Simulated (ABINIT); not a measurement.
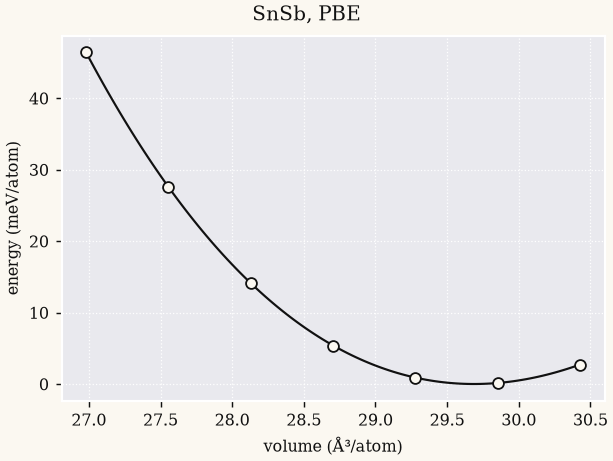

The picture above shows the energy against volume for SnSb, space group R-3m (No. 166).

Cell as given: a = 4.354 Å, b = 4.354 Å, c = 4.354 Å, α = 59.29°, β = 59.29°, γ = 59.29°; 2 atoms.

How it was computed, with ABINIT 10.8.3: plane-wave DFT, no spin polarisation; energies at scaled volumes of the given cell, shape and fractions fixed, counted from the fit's minimum, third-order Birch-Murnaghan fit. Level: PBE.

k mesh 8×8×8; occupations Fermi–Dirac; smearing width 0.05 eV; potentials JTH PAW PBE v2.0; wave cutoff 435.4 eV; program settings ecut fine grid 870.764 eV.

The numbers behind the figure:

| volume (Å³/atom) | energy (meV/atom) |
| --- | --- |
| 26.98 | 46.41 |
| 27.56 | 27.58 |
| 28.13 | 14.14 |
| 28.70 | 5.40 |
| 29.28 | 0.90 |
| 29.85 | 0.14 |
| 30.43 | 2.71 |

Caveats: cutoff too low for stress; pressures at fixed basis lie under the slope of the energies; the cutoff is too low for a sound stress, which is left out; shape and atomic fractions are frozen while scaling, which makes layered, chain and framework solids too stiff.

The PBE equation of state behind this (2 atoms in its input) needed 2.2 min of wall time on one thread of AMD EPYC 9R45 (Zen 5). Launch command: `abinit run.abi > log 2>&1`. The host was shared with other jobs, which can slow a run.
